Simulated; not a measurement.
**Run report: Al, geometry relaxation (part 1 of 2)**

The run: geometry relaxation of Al (slab, 3 atoms in the cell). Method and program: DFT PBE, scalar-relativistic, plane waves, PAW, PAW set soft_1, no spin polarisation.

The structure derives from an entry of the Crystallography Open Database. The input holds or restrains some coordinates. Figures and captions count atoms from 1; the log counts them from 0 in places.

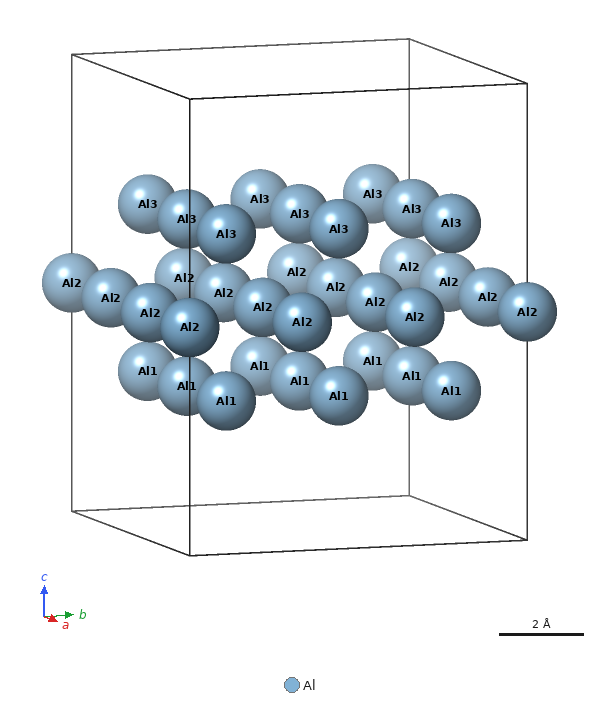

Figure 1. The starting structure (spheres-only view of the 3 × 3 repeat of the cell, with the vacuum cut short, seen slightly off an axis; atoms are numbered from 1 in the order of the input). An atom can appear more than once, as a periodic image.

## Results in brief

| quantity | value |
| --- | --- |
| outcome | converged under the restraints of the input |
| electrons treated | 9 |
| free energy | −1611.5892 eV |
| work function, top face | 4.51 eV |
| work function, bottom face | 4.51 eV |
| Fermi energy | −0.274 eV |
| gap on the k-point mesh | none (metallic) |
| final volume | 147.23 Å³ |
| work function (upper face) | 4.51 eV |
| largest force (length of the vector) at the end, held atoms and coordinates included | 0.029 eV/Å |
| hardware | 4 threads of Arm Neoverse N1, 98 GiB of memory available, shared host |
| wall time | 8.3 s (CPU time 29 s) |
| peak memory | 0.4 GiB |

## Input file
```yaml
crystal:
  lattice:
    - [2.8567582919, 0.0, 0.0]
    - [0.0, 2.8567582919, 0.0]
    - [0.0, 0.0, 18.0400663208]
  atoms:
    - { symbol: Al, position: [0.5, 0.5, 0.388025181] }
    - { symbol: Al, position: [0.0, 0.0, 0.5] }
    - { symbol: Al, position: [0.5, 0.5, 0.611974819] }
basis:
  ecutwfc: 420
kpoints:
  mp_grid: { grid: [10, 10, 1] }
hamiltonian:
  xc: pbe
  pseudopotentials: { kind: paw, paw: { folder: soft_1 } }
scf:
  occupations: { method: gaussian, width: 0.1 }
output:
  forces: true
  eigenvalues: true
relax:
  adjacent_minimum: "off"
  f_tol: 0.03
  max_steps: 50
  constraints: [{ sites: [0] }]
efield:
  axis: 3
  dipole_correction: true
  ramp_width: 0.04
```

Launched with:
```bash
dft run input.yaml --threads 4 --pin off --max-ram 12288MiB --backend cpu --events-out ev --progress --plain --runs-dir out
```

## Log
```
Engine: dft, aarch64-unknown-linux-gnu
Pseudopotentials: kind: paw
Pseudopotential: Al, paw, valence charge 3, recommended cutoff 420 eV (normal), [file]
Functional definition: PBE
  parameter kappa = 0.804
  parameter beta = 0.06672455060314922
  exchange = pbe_x(kappa = kappa, mu = beta*pi^2/3)
  correlation = pbe_c(beta = beta)
Crystal: 3 atoms, lattice volume = 147.226 Å³
Basis set: ecut = 420 eV, 2881 PW (Γ), exchange–correlation on 40×40×250 points (8 copies of the dense FFT grid, shifted against one another)
Bands: 9, of which v1, the nominal top of the filled ones, is band 5 counted from 1 (4 counted from 0)
Symmetry: 8 space group operations
k-points: 21 of 100
Non-local potential: Al, projectors of the file, l = 0: 2, l = 1: 2, l = 2: 1
PAW form: soft (Blöchl's): semilocal exchange-correlation on the pseudo side does not see the compensation charge
PAW one-centre angular grid: Al, 110 points (default); XC on 64 Gauss nodes
Initial density: superposition of atomic densities (neutral atoms: chi_scale 0, normalization atom)
Initial wavefunctions: pseudopotential atomic-orbital guess
Functional: x = pbe(κ = 0.804, μ = 0.2195149727645171), c = pbe(β = 0.06672455060314922)
SCF iter   1: F=—  HF=-1611.980685 eV  |F-HF|=—  |Δ(HF+E_count)|=         —  Δρ=1.57e-2  dr2=2.20e0  ethr=3.10e-3  p=0.000 e·Å  D=1.18e-15 V/Å  ΔV_dip=-0.00 eV  dr2_dipole=1.96e-7  V_vac-E_F(+/−)=6.21/6.21 eV  ⟨swp⟩=8.5  Hψ=1886  notcnv=0
efield: sawtooth ramp at fractional position 0.9800 (placed from the atoms, in the widest stretch of the axis that holds none; the zero of the levels goes with the place), width 0.0400; the density the first Hamiltonian is built on has a dipole p = 0.000 e·Å; the dipole correction subtracts the counter field D = 1.18e-15 V/Å, which shifts the + side's vacuum level by -0.00 eV against the − side's; the planar-averaged density in the ramp window peaks in size at 4.1e-8 e/Å³
preconditioner: auto → LDOS  [metal: Δε(μ)=0.089 eV  Ē_g=7.162 eV  σ=0.100 eV  W_gap=0.47  n_scr=8 (ndim 8)  ℏωp=9.2 eV  f_vac=0.471  D(μ)=2.05/eV (n_scr^D=8)  β→1.0]
SCF iter   2: F=—  HF=-1611.558281 eV  |F-HF|=—  |Δ(HF+E_count)|=   4.22e-1  Δρ=7.57e-3  dr2=9.25e-2  ethr=3.10e-3  p=-0.000 e·Å  D=-1.21e-4 V/Å  ΔV_dip=0.00 eV  dr2_dipole=9.37e-7  V_vac-E_F(+/−)=4.73/4.73 eV  ⟨swp⟩=3.7  Hψ=560  notcnv=0  defer=5
SCF iter   3: F=—  HF=-1611.572546 eV  |F-HF|=—  |Δ(HF+E_count)|=   1.43e-2  Δρ=9.53e-4  dr2=5.65e-3  ethr=1.03e-3  p=-0.000 e·Å  D=-1.43e-5 V/Å  ΔV_dip=0.00 eV  dr2_dipole=1.57e-9  V_vac-E_F(+/−)=4.70/4.70 eV  ⟨swp⟩=2.9  Hψ=378  notcnv=0  defer=5
SCF iter   4: F=—  HF=-1611.571698 eV  |F-HF|=—  |Δ(HF+E_count)|=   8.48e-4  Δρ=2.74e-4  dr2=4.92e-4  ethr=6.28e-5  p=-0.000 e·Å  D=-3.38e-6 V/Å  ΔV_dip=0.00 eV  dr2_dipole=1.09e-9  V_vac-E_F(+/−)=4.58/4.58 eV  ⟨swp⟩=2.7  Hψ=305  notcnv=0  defer=5
SCF iter   5: F=—  HF=-1611.571755 eV  |F-HF|=—  |Δ(HF+E_count)|=   5.64e-5  Δρ=7.22e-5  dr2=2.42e-5  ethr=5.46e-6  p=-0.000 e·Å  D=-1.56e-6 V/Å  ΔV_dip=0.00 eV  dr2_dipole=1.52e-9  V_vac-E_F(+/−)=4.54/4.54 eV  ⟨swp⟩=2.6  Hψ=265  notcnv=0  defer=5
SCF iter   6: F=-1611.571754 eV  HF=-1611.571753 eV  |F-HF|=1.76e-7  |Δ(HF+E_count)|=   1.07e-6  Δρ=9.99e-6  dr2=2.16e-7  ethr=2.50e-7  p=0.000 e·Å  D=3.37e-7 V/Å  ΔV_dip=-0.00 eV  dr2_dipole=1.36e-9  V_vac-E_F(+/−)=4.53/4.53 eV  ⟨swp⟩=12.0  Hψ=1381  notcnv=0
SCF 1 converged in 6 iterations: F = -1611.571754 eV  dr2 = 2.16e-7
  greatest PAW one-centre occupation: 0.482 electrons in one spin orbital (limit 2), on the Al atom at site 0 (counted from 0), in its partial waves of l = 0
relax step   1: F+E_penalty+E_count = -1611.57175364 eV  Δ(F+E_penalty+E_count) = +0.000e0 eV  max|allowed force component| = 2.945e-1 eV/Å  Δτ_max = 0.0000 Å  (6 SCF iters, dr2 threshold 2.25e-5 eV, accepted)
Initial density: handed on by an earlier stage of this run
Initial wavefunctions: those handed on with the density
iter 1 solved again at ethr=4.95e-4 eV; its pass at ethr=3.10e-3 eV (dr2=4.45e-2 eV) is discarded
SCF iter   1: F=—  HF=-1611.589832 eV  |F-HF|=—  |Δ(HF+E_count)|=         —  Δρ=2.37e-3  dr2=4.89e-2  ethr=4.95e-4  p=0.000 e·Å  D=3.42e-7 V/Å  ΔV_dip=-0.00 eV  dr2_dipole=1.44e-2  V_vac-E_F(+/−)=4.56/4.56 eV  ⟨swp⟩=1.6  Hψ=1564  notcnv=0  defer=6
efield: sawtooth ramp at fractional position 0.9800 (handed on by an earlier solve), width 0.0400; the density the first Hamiltonian is built on has a dipole p = 0.000 e·Å; the dipole correction subtracts the counter field D = 3.42e-7 V/Å, which shifts the + side's vacuum level by -0.00 eV against the − side's; the planar-averaged density in the ramp window peaks in size at 1.1e-6 e/Å³
eigensolver tolerance schedule calibrated: the retry pair's looser diagonalisation under-reported the residual by θ = 0.09 (0.11/decade); ethr = c·dr2/N_el runs at the constant in force after the calibration composes with the one it found (an armed cap, an earlier calibration), c = 8.1e-2
preconditioner: auto → LDOS  [insulator: Δε(μ)=0.120 eV  Ē_g=6.707 eV  σ=0.100 eV  W_gap=0.56  n_scr=8 (ndim 8)  ℏωp=9.2 eV  f_vac=0.481  D(μ)=1.05/eV (n_scr^D=6)  ε∞_Penn≈2.9  β→1.0]
SCF iter   2: F=—  HF=-1611.584963 eV  |F-HF|=—  |Δ(HF+E_count)|=   4.87e-3  Δρ=6.48e-4  dr2=4.38e-3  ethr=4.38e-4  p=-0.004 e·Å  D=-5.37e-3 V/Å  ΔV_dip=0.10 eV  dr2_dipole=2.11e-3  V_vac-E_F(+/−)=4.56/4.47 eV  ⟨swp⟩=1.8  Hψ=220  notcnv=0  defer=6
SCF iter   3: F=—  HF=-1611.584634 eV  |F-HF|=—  |Δ(HF+E_count)|=   3.28e-4  Δρ=2.48e-4  dr2=5.30e-4  ethr=3.93e-5  p=0.002 e·Å  D=1.99e-3 V/Å  ΔV_dip=-0.04 eV  dr2_dipole=1.87e-4  V_vac-E_F(+/−)=4.46/4.50 eV  ⟨swp⟩=2.2  Hψ=289  notcnv=0  defer=7
SCF iter   4: F=—  HF=-1611.584566 eV  |F-HF|=—  |Δ(HF+E_count)|=   6.86e-5  Δρ=4.59e-5  dr2=2.52e-5  ethr=4.75e-6  p=0.000 e·Å  D=3.76e-4 V/Å  ΔV_dip=-0.01 eV  dr2_dipole=8.99e-6  V_vac-E_F(+/−)=4.48/4.49 eV  ⟨swp⟩=2.0  Hψ=242  notcnv=0  defer=7
iter 5 did not close the SCF: its close was put off until two iterations running show no level that it waits for move by more than its bar (scf_convergence_deferred on its scf_iter line)
SCF iter   5: F=-1611.584565 eV  HF=-1611.584567 eV  |F-HF|=1.57e-6  |Δ(HF+E_count)|=   7.34e-7  Δρ=1.88e-5  dr2=2.27e-6  ethr=4.86e-8  p=0.000 e·Å  D=3.08e-4 V/Å  ΔV_dip=-0.01 eV  dr2_dipole=1.23e-7  V_vac-E_F(+/−)=4.48/4.49 eV  ⟨swp⟩=9.6  Hψ=1213  notcnv=0
SCF iter   6: F=-1611.584567 eV  HF=-1611.584567 eV  |F-HF|=2.49e-9  |Δ(HF+E_count)|=   4.62e-8  Δρ=3.97e-6  dr2=5.69e-8  ethr=2.04e-8  p=0.000 e·Å  D=3.03e-4 V/Å  ΔV_dip=-0.01 eV  dr2_dipole=4.99e-9  V_vac-E_F(+/−)=4.48/4.49 eV  ⟨swp⟩=3.9  Hψ=808  notcnv=0
SCF 2 converged in 6 iterations: F = -1611.584567 eV  dr2 = 5.69e-8
  greatest PAW one-centre occupation: 0.484 electrons in one spin orbital (limit 2), on the Al atom at site 2 (counted from 0), in its partial waves of l = 0
relax step   2: F+E_penalty+E_count = -1611.58456653 eV  Δ(F+E_penalty+E_count) = -1.281e-2 eV  max|allowed force component| = 1.348e-1 eV/Å  Δτ_max = 0.1946 Å  (6 SCF iters, dr2 threshold 5.42e-6 eV, accepted)
```
